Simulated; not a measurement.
**Single-point calculation, with input and output: TaN (part 3 of 3)**

The same run, continued: TaN (P6₃/mmc, 4 atoms in the cell); DFT r2SCAN+U, scalar-relativistic, plane waves, PAW, Ueff = 4 eV on Ta atom 1 d; Ueff = 4 eV on Ta atom 2 d, spin-polarised; cutoff 500 eV, 7×7×4 k-mesh, Gaussian smearing of 0.05 eV, collinear spins. The structure derives from an entry of the Crystallography Open Database. It belongs to a series of runs on one base structure; here: random orbitals: harmonics, high filling.

Geometry of the input (Å; fractional positions):
```
3.0480  0.0000  0.0000
-1.5240  2.6396  0.0000
0.0000  0.0000  4.9180
Ta 0.0000  0.0000  0.0000
Ta 0.0000  0.0000  0.5000
N  0.3333  0.6667  0.2500
N  0.6667  0.3333  0.7500
```

### Output, continued
```
--- Per-component energies (eV) ---
  E_band       = -60.921879
  E_kinetic    = 1027.863908
  E_local      = -1155.225101  (includes V_loc(G=0)·N_el)
  E_nonlocal   = 124.654534
  E_hartree    = 409.120224
  E_xc         = -537.463233
  E_vxc        = -625.541184  (∫ρ·V_xc dr)
  E_hubbard    = 8.759449  (on-site DFT+U / exact-exchange correction)
  E_vhub       = 2.387908  (the Hubbard potential's part of the band-sum identity)
  E_paw        = -17108.291424  (= ΣΔE_a)
  E_vpaw       = -285.560460  (= ΣTr[D̂ρ^β])
  E_aug_tail   = 0.000237  (compensation charges beyond the density's cutoff)
  E_vtau       = 32.258129  (kinetic-family band-sum trace: ∫τ·v_τ [+ j·A + Jᵃ·Aᵃ] dr)
  E_ewald      = -3418.625152
  E_core_change = -1.571690  (= ΣΔE_core)
  E_smearing   = -0.001778  (= −TS)
  E_closure    = 0.000000  (closes the sum)
  Σ components = -20650.780026   (vs F -20650.780026, Δ=0.00e0)
--- Specified on-site occupations, and those of the state reported ---
  electrons in the specified blocks: 4.2000 specified, 7.5655 found
  site 0 (l=d) ↑: largest change of an orbital's occupation 0.6010; electrons 2.0000 specified, 2.1597 found; spectral distance 0.8417
  site 1 (l=d) ↓: largest change of an orbital's occupation 0.5348; electrons 2.0000 specified, 2.1593 found; spectral distance 0.8420
  site 1 (l=d) ↑: largest change of an orbital's occupation 0.5214; electrons 0.1000 specified, 1.6234 found; spectral distance 0.7278
  site 0 (l=d) ↓: largest change of an orbital's occupation 0.5212; electrons 0.1000 specified, 1.6230 found; spectral distance 0.7277
--- Forces (eV/Å), atoms counted from 1 ---
  atom   1  Ta     0.00000000     0.00000000     0.00000000
  atom   2  Ta     0.00000000     0.00000000     0.00000000
  atom   3  N      0.00000000    -0.10812198     0.00101894
  atom   4  N      0.00000000     0.10812198    -0.00101894
  max |Σ_I F_I| component: 0.00e0 eV/Å
--- Stress (GPa, compression-positive) ---
       38.118771       0.000000       0.000000
        0.000000      35.321150      -0.002705
        0.000000      -0.002698     117.012192
  P = ⅓ Tr σ = 63.4840 GPa (634.840 kbar)
--- Band table (eV; the first three rows and the last of 120) ---
  k-point 0 ↑: bands = ["-47.9772", "-47.5909", "-15.5837", "-13.7999", "-13.7989", "-13.2964", "-13.2316", "-12.4204", "3.0816", "6.4671", "12.5100", "15.1616", "15.2040", "17.3140", "19.2497", "19.2722", "19.2894", "21.0328", "21.4700", "23.2751", "23.3584", "26.2732", "27.7801", "28.8533"]
  k-point 1 ↑: bands = ["-47.9404", "-47.6271", "-15.1870", "-13.7663", "-13.7624", "-13.3365", "-13.2697", "-12.9578", "3.5201", "5.8195", "13.4124", "15.5546", "15.5992", "17.0850", "18.1977", "18.2399", "19.7824", "21.5721", "21.9941", "24.2000", "24.2969", "26.7169", "27.2929", "27.8247"]
  k-point 2 ↑: bands = ["-47.8921", "-47.6748", "-14.2559", "-14.0346", "-13.7282", "-13.7162", "-13.3853", "-13.3033", "4.5615", "4.6119", "15.2415", "15.4107", "16.5870", "16.6710", "16.7213", "16.7308", "22.2212", "22.8187", "22.9036", "22.9048", "24.3222", "24.6262", "28.3377", "28.3773"]
  k-point 59 ↓: bands = ["-47.8870", "-47.5742", "-14.9829", "-14.4638", "-14.0094", "-13.9414", "-13.4853", "-12.8473", "5.0858", "5.6162", "13.9280", "14.7874", "15.3250", "16.2927", "16.8456", "17.8170", "19.9853", "23.0875", "23.6584", "25.1799", "26.4981", "28.0215", "28.2268", "29.0072"]
Occupation matrices written to [file]
--- Löwdin populations: 4 sites ---
  site symbol       q [e]    m [muB]
     0     Ta     12.1484     0.5402
     1     Ta     12.1484    -0.5395
     2      N      5.7788     0.0001
     3      N      5.7788     0.0001
  spilling = 0.004043 (of n_electrons = 36.000000)
--- Occupation matrices: 2 shells (run DFT+U table (all-electron-ortho-atomic); ε = 1.22e-2) ---
  Ta0 d_5D: site group D3d (-3m)
  Ta0 d_5D up     Tr n = 2.1597  λ = 0.297 0.300 0.463 0.509 0.591  [2× yz 0.28 Eg(1.00) | xz 0.52 Eg(1.00) | z2 0.94 A1g(0.94) | x2-y2 0.52 Eg(0.94)]
  Ta0 d_5D dn     Tr n = 1.6230  λ = 0.213 0.248 0.310 0.311 0.541  [x2-y2 0.66 Eg(1.00) | xy 0.73 Eg(1.00) | 2× xz 0.36 Eg(1.00) | z2 1.00 A1g(1.00)]
  specified occupation → Ta0 d_5D up: matrix, ‖Δ‖_F = 1.1004, Tr Δ = -0.1597, displaced = 1.2137, d_λ = 0.8417; orbital distance = 1.6990
  specified occupation → Ta0 d_5D dn: matrix, ‖Δ‖_F = 0.7277, Tr Δ = -1.5230, displaced = 0.7615, d_λ = 0.7277; orbital distance = 0.0000
  Ta1 d_5D: site group D3d (-3m)
  Ta1 d_5D up     Tr n = 1.6234  λ = 0.213 0.248 0.310 0.311 0.541  [x2-y2 0.66 Eg(1.00) | xy 0.73 Eg(1.00) | 2× xz 0.36 Eg(1.00) | z2 1.00 A1g(1.00)]
  Ta1 d_5D dn     Tr n = 2.1593  λ = 0.297 0.300 0.464 0.509 0.590  [2× yz 0.28 Eg(1.00) | xz 0.52 Eg(1.00) | z2 0.94 A1g(0.94) | x2-y2 0.52 Eg(0.94)]
  specified occupation → Ta1 d_5D up: matrix, ‖Δ‖_F = 0.7278, Tr Δ = -1.5234, displaced = 0.7617, d_λ = 0.7278; orbital distance = 0.0000
  specified occupation → Ta1 d_5D dn: matrix, ‖Δ‖_F = 0.9742, Tr Δ = -0.1593, displaced = 1.0688, d_λ = 0.8420; orbital distance = 0.9418
  Tr n, λ and their labels are of the run-group-symmetrised matrices; stabiliser: 8 of 48 elements of G0×{1,Θ} (closed), max defect 7.0e-4 at τ = 2.6e-3
```

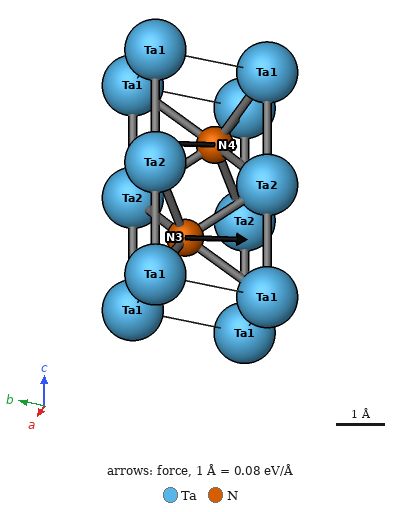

**Figure 1.** Forces on the atoms as black arrows (ball-and-stick view of the cell of the calculation, seen at an oblique angle; atoms are numbered from 1 in the order of the input). The largest act on N3, N4 (0.11 eV/Å). The geometry is not a stationary point of this energy.

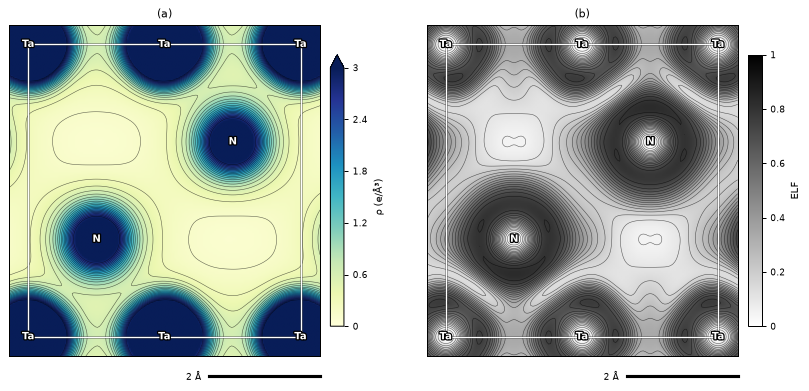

**Figure 2.** (a) valence electron density; (b) electron localisation function on the (110) plane of the conventional cell. The plane passes through Ta and N nuclei. Ta–N (2.15 Å): ρ at the midpoint is about 0.61 e/Å³; the ELF is about 0.15 at the midpoint (no shared pair; the contact is polar). Ta–Ta (2.46 Å): ρ at the midpoint is about 0.63 e/Å³; the ELF is about 0.35 at the midpoint; no shared electron pair. Away from the nuclei the density in this plane falls to 0.09 e/Å³ at its lowest. The strong features right at Ta lie inside the PAW spheres (semicore, d or f shells) and say nothing about bonding. The fields are those of the smooth PAW valence density.

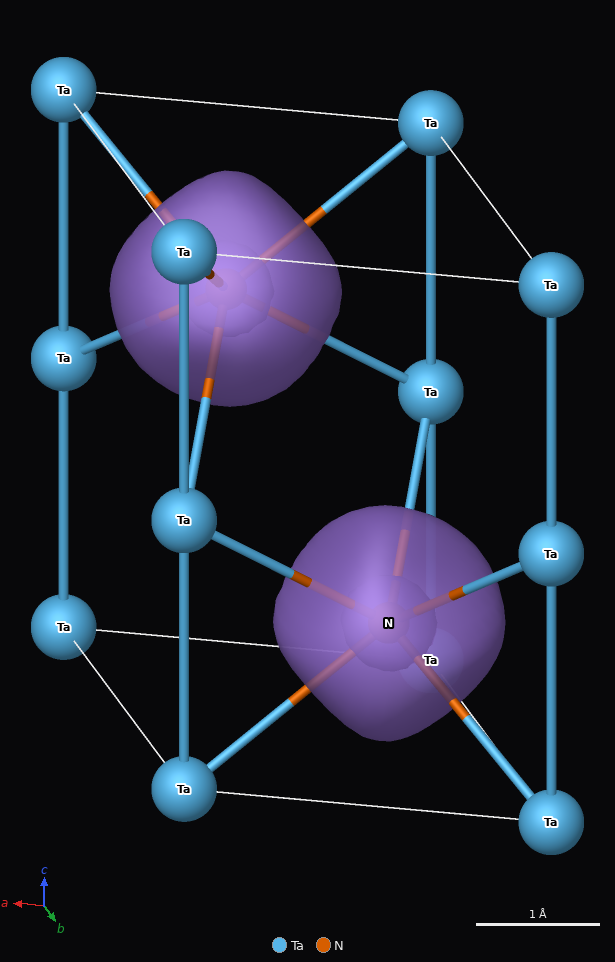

**Figure 3.** Isosurface of the electron localisation function at 0.6 (purple), seen at an oblique angle. Only the valence region is drawn (cores and ρ < 0.01 e/Å³ removed). Sticks mark near contacts. The outline is the cell set on symmetry axes. Along the contacts the grid gives the following. Ta–N (2.15 Å): the ELF is about 0.15 at the midpoint (a polar contact without a shared pair, in a metal). Ta–Ta (2.46 Å): the ELF is about 0.35 at the midpoint (no shared electron pair).

### Summary

| quantity | value |
| --- | --- |
| outcome | converged |
| space group (tolerance 0.01 Å) | P6₃/mmc (194) |
| electrons treated | 36 |
| free energy | −20650.7800 eV |
| Fermi energy | 23.250 eV |
| gap on the k-point mesh | none (metallic) |
| net moment of the cell | 0.00 μB |
| integrated absolute moment | 1.09 μB |
| pressure | 63.48 GPa |
| largest force (length of the vector) | 0.108 eV/Å |
| hardware | 4 threads of Arm Neoverse V1, 24 GiB of memory available, shared host |
| wall time | 23 s (CPU time 90 s) |
| peak memory | 0.59 GiB |

### Remarks

The program warns: the typed occupations were not kept; no lower state was ruled out; the occupation matrices lower the symmetry. Spin–orbit coupling is left out, which matters for Ta.
